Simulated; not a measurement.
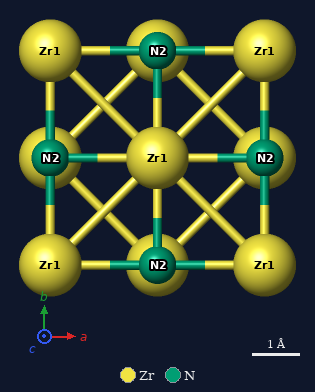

This is the input geometry for a relaxation of a crystal of ZrN (set up in Fm-3m). Style: ball-and-stick. Shown: the conventional cell (4 times the calculation's cell), along the c axis. Lengths and directions refer to the drawn axes.

Case: relaxed at 6 GPa.

Theory: DFT PBE, scalar-relativistic, plane waves, PAW.

Input
```yaml
crystal:
  lattice:
    - [0.0, 2.2978528914, 2.2978528914]
    - [2.2978528914, 0.0, 2.2978528914]
    - [2.2978528914, 2.2978528914, 0.0]
  atoms:
    - { symbol: Zr, position: [0.0, 0.0, 0.0] }
    - { symbol: "N", position: [0.5, 0.5, 0.5] }
basis:
  ecutwfc: 420
kpoints:
  mp_grid: { grid: [16, 16, 16] }
hamiltonian:
  xc: pbe
scf:
  occupations: { method: fermi_dirac, width: 0.15 }
output:
  forces: true
  stress: true
  eigenvalues: true
relax:
  adjacent_minimum: "off"
  f_tol: 0.001
  max_steps: 60
  cell: { stress_tol: 0.02, p_target: 6.0 }
```

Run as
```bash
dft run input.yaml --threads 1 --pin off --max-ram 3072MiB --backend cpu --events-out ev --progress --plain --runs-dir out
```

Q: Where does the relaxation end?

A: The atoms keep their places relative to the cell (all moves are under 0.005 Å). The volume changes by −2.3 %, with a = b = c 4.596 → 4.561 Å (−0.8 %). Near-neighbour distances that change, for instance: Zr1–Zr1 3.250 → 3.225 Å, Zr1–N2 2.298 → 2.280 Å. The space group stays Fm-3m (No. 225). The energy rises by 5.1 meV per atom in 4 accepted moves (6 points after the start). With the target pressure of 6 GPa, the enthalpy E + pV changes by −5.3 meV per atom. All forces vanish by symmetry, so only the cell relaxes. The pressure goes from 0.00 to 6.00 GPa. The SCF was repeated twice at an unchanged geometry on a basis and grid sized afresh for the cell, which shifted the energy by 0.6 meV per atom at most. The run took 11 s on 1 thread of Intel(R) Xeon(R) 6975P-C (Granite Rapids), with other jobs on the host, peak memory 0.38 GiB.

Step by step:

```tsv
step	E − E(0), meV/atom	pressure, GPa	volume, Å³/atom	note
0	0.00	0.00	12.133	
1	14.22	10.80	11.663	
2	4.14	5.84	11.868	
3	4.37	6.00	11.861	
4	4.94	5.92	11.861	same geometry, new basis
5	5.05	6.00	11.857	
6	5.05	6.00	11.857	same geometry, new basis
```
